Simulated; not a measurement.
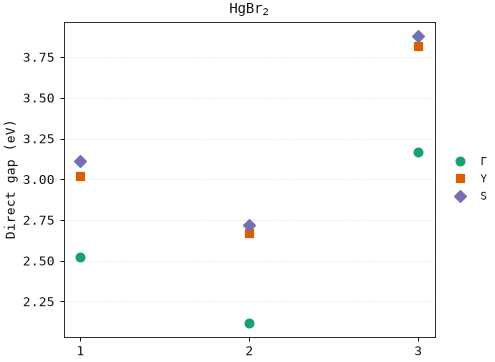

Direct gap at each named k point, by several methods on one cell of HgBr₂, space group Cmc2_1, 6 atoms in the primitive cell, relaxed with r2SCAN+rVV10, then under −5.29 % uniaxial z strain; a = 4.08 Å, b = 4.08 Å, c = 11.85 Å, α = 90.00°, β = 90.00°, γ = 114.53°. All runs are without spin-orbit coupling and carry no moments. Points keep the names that they have in the unstrained cell. The names follow the standardised cell of this lattice; in reduced coordinates of the cell that was run, Y is (0.5, −0.5, 0) and S is (0.5, 0, 0). The smallest gap is indirect or lies off these points.

Which column is which method? They are PBE, HSE06 and r2SCAN.

1 is r2SCAN; 2 is PBE; 3 is HSE06.

| method | program | Γ (eV) | Y (eV) | S (eV) |
| --- | --- | --- | --- | --- |
| PBE | unnamed code | 2.12 | 2.67 | 2.72 |
| r2SCAN | unnamed code | 2.52 | 3.02 | 3.11 |
| HSE06 | unnamed code | 3.17 | 3.82 | 3.88 |

Does HSE06 open these direct gaps by one amount over PBE?

The shifts are +1.05 eV at Γ, +1.15 eV at Y and +1.16 eV at S, and at points that aren't plotted +1.11 eV (Z) and +1.17 eV (T): over the named points that both runs hold, a spread of 0.12 eV on a mean of 1.13 eV, so one shift describes them well.

Settings. PBE: built-in PAW set, 8×8×2 k mesh, 420 eV cutoff, Fermi-Dirac smearing of 0.02 eV. r2SCAN: built-in PAW set, 8×8×2 k mesh, 500 eV cutoff, fixed occupations. HSE06: built-in PAW set, 4×4×2 k mesh, 420 eV cutoff, fixed occupations.

Spin-orbit coupling is left out, which matters for Hg and Br. LDA, GGA and most meta-GGA functionals understate gaps. r2SCAN and HSE06: the PAW data sets were made with another functional. HSE06: the k mesh is coarse, so the values aren't converged, least of all with exact exchange. Over all k points computed the smallest gap is 1.96 eV in PBE, 2.38 eV in r2SCAN and 3.05 eV in HSE06, from the valence top at (0.323, 0.323, 0) in reduced coordinates to the conduction bottom at Γ. The names follow the standardised cell of this lattice; in reduced coordinates of the cell that was run, Z is (0, 0, −0.5) and T is (0.5, −0.5, −0.5).

Wall-clock times with 6 atoms in the input: PBE single point, 9.6 s; r2SCAN single point, 16 s; HSE06 single point, 95 s. They ran on 4 threads of Arm Neoverse V1. Launch command: `dft run input.yaml --threads 4 --pin off --max-ram 4608MiB --backend cpu --events-out ev --progress --plain --runs-dir out`. This isn't a like-for-like benchmark. The hosts were shared with other jobs. The program was a development build.
